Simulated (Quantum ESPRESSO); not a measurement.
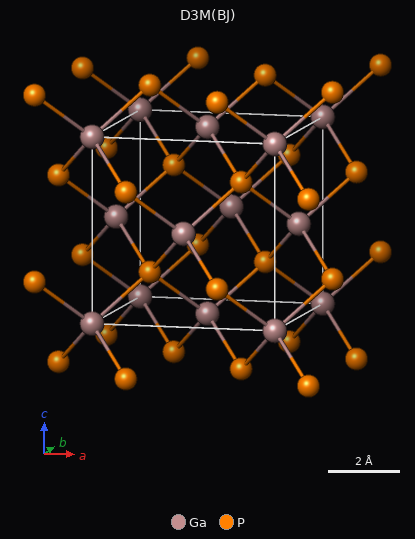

A crystal of GaP (set up in F-43m), relaxed (cell and atoms) with several dispersion corrections. The picture shows the result with D3M(BJ). A ball-and-stick model of the conventional cell (4 times the calculation's cell), seen slightly off an axis. Lengths and directions refer to the drawn axes.

Computed with Quantum ESPRESSO 7.5: PBE, PseudoDojo 0.4.1 SR PBE standard. (plane-wave cutoff 1088 eV; k-point mesh 8 × 8 × 8; occupations fermi-dirac; smearing width 0.05 eV; no spin polarisation)

| dispersion correction | volume (Å³/atom) | a (Å) |
| --- | --- | --- |
| D3M(BJ) | 19.433 | 5.377 |
| D3 | 20.547 | 5.478 |
| none | 20.872 | 5.507 |
| D2 | ? | ? |
| D3(BJ) | 20.266 | 5.453 |

Question: One row is withheld. What does the calculation give there?

Answer: With D2 the volume falls between D3M(BJ) (19.433) and D3(BJ) (20.266). The calculation gives 19.858 Å³/atom (a = 5.416 Å). In order of volume: D3M(BJ) < D2 < D3(BJ) < D3 < none; the spread is 7.4 %.

Whether another phase lies lower wasn't checked.

Run times: 5 timed runs behind this (inputs of 2 atoms) took 96 s to 2.2 min of wall time each (median 2.1 min), on one thread of Arm Neoverse V1. For example: PBE+D3(BJ) cell relaxation, 96 s; PBE+D2 cell relaxation, 2.2 min. Each time covers all that its run computed. The hosts were shared with other jobs, which can slow a run.
